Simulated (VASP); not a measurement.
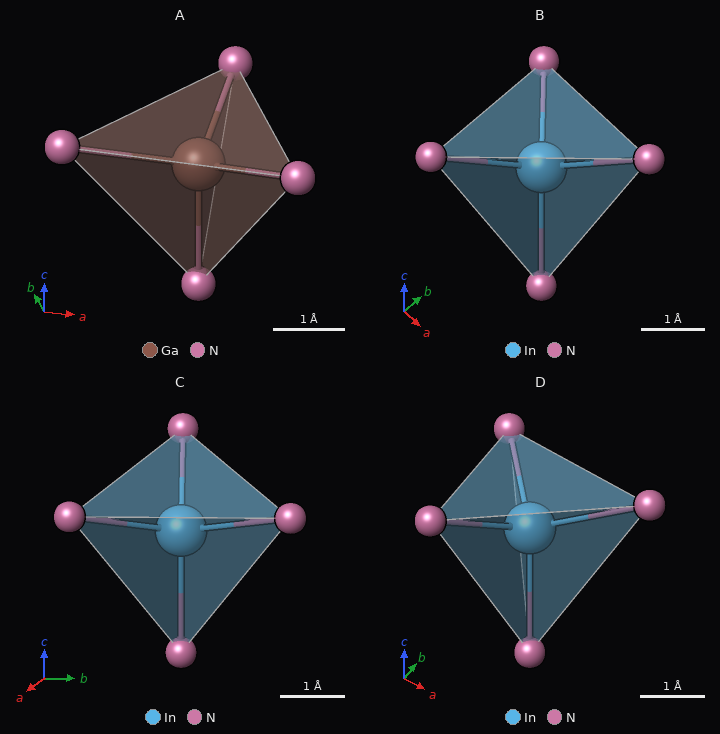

Coordination polyhedra in In3GaN4 (P3m1). Shape measures S are computed against regular polyhedra or, for capped shapes, the nearer of the equal-edge and equal-bond forms. Origin: a cell listed in the Materials Project, as set up for an electronic-structure calculation.

Name each polyhedron.

A. GaN4: a slightly distorted tetrahedron (coordination number 4, S = 0.35; next best see-saw, S = 8.9); mean bond 2.06 Å.
B. In1 site, InN4: an essentially ideal tetrahedron (coordination number 4, S = 0.04; next best see-saw, S = 9.4); mean bond 2.17 Å.
C. In3 site, InN4: an essentially ideal tetrahedron (coordination number 4, S = 0.02; next best see-saw, S = 9.5); mean bond 2.16 Å.
D. In2 site, InN4: an essentially ideal tetrahedron (coordination number 4, S = 0.02; next best see-saw, S = 9.5); mean bond 2.16 Å.

Time and hardware: the PBE single point behind this (8 atoms in its input) took 3.1 min (wall time) on one MPI rank of Intel Xeon Platinum 8375C (Ice Lake). Command: `mpirun -np 1 vasp_std > vasp.out`. The host was shared with other jobs, which can slow a run.
